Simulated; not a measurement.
GePd2

Space group P-62m. The cell comes from a database of computed structures, not from a measurement.

Input

```
crystal:
  lattice:
    - [6.6931392329, 0.0, 0.0]
    - [-3.3465696164, 5.7964286067, 0.0]
    - [0.0, 0.0, 3.49794085]
  atoms:
    - { symbol: Ge, position: [0.66666667, 0.33333333, 0.0] }
    - { symbol: Ge, position: [0.33333333, 0.66666667, 0.0] }
    - { symbol: Ge, position: [0.0, 0.0, 0.5] }
    - { symbol: Pd, position: [0.60638239, 0.0, 0.5] }
    - { symbol: Pd, position: [0.39361761, 0.39361761, 0.5] }
    - { symbol: Pd, position: [0.0, 0.60638239, 0.5] }
    - { symbol: Pd, position: [0.0, 0.2666006, 0.0] }
    - { symbol: Pd, position: [0.7333994, 0.7333994, 0.0] }
    - { symbol: Pd, position: [0.2666006, 0.0, 0.0] }
basis:
  ecutwfc: 500
  fft_grid_basis: typed
kpoints:
  mp_grid: { grid: [6, 6, 10] }
hamiltonian:
  xc: r2scan
  pseudopotentials: { kind: paw }
scf:
  occupations: { method: gaussian, width: 0.05 }
output:
  forces: true
  stress: true
  eigenvalues: true
  bader: true
  write_density: true
  volumetric_format: npy
  elf: true
```

Command:

```sh
dft run input.yaml --threads 2 --pin off --max-ram 4096MiB --backend cpu --events-out ev --progress --plain --runs-dir out
```

The picture shows the conventional cell (a = 6.69 Å, b = 6.69 Å, c = 3.50 Å, α = 90.00°, β = 90.00°, γ = 120.00°).

Theory: DFT r2SCAN, scalar-relativistic, plane waves, PAW.

**How does the converged density differ from a superposition of free atoms?**

Ge–Pd (2.48 Å): Δρ is +0.08 e/Å³ at the midpoint, where it peaks: a build-up of bond charge.
- Pd–Pd (2.87 Å): Δρ is +0.04 e/Å³ at the midpoint.
- Over the whole cell, outside the masked cores, the largest gain, 0.08 e/Å³, lies 1.2 Å from a germanium nucleus and 1.3 Å from a palladium one, and the largest loss lies at the edge of the masked core of Pd.
- In all about 0.30 e an atom is rearranged against the free atoms.
- Bader charges: Ge +0.43 and Pd −0.28 to −0.16 e. Among metals such charges hang on how the charge between the atoms is shared out.

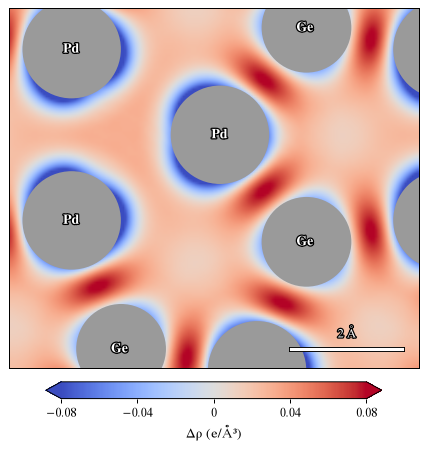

Computed deformation density: a map on the (001) plane of the conventional cell, with grey discs over the atomic cores.

Cores are masked to 0.8 Å (Ge) and 0.9 Å (Pd).

In a PAW calculation such maps are meaningful between the atoms, not at the nuclei.

Cost of the run: 3.1 min on 2 threads of Arm Neoverse N1, with other jobs on the host, peak memory 0.91 GiB.
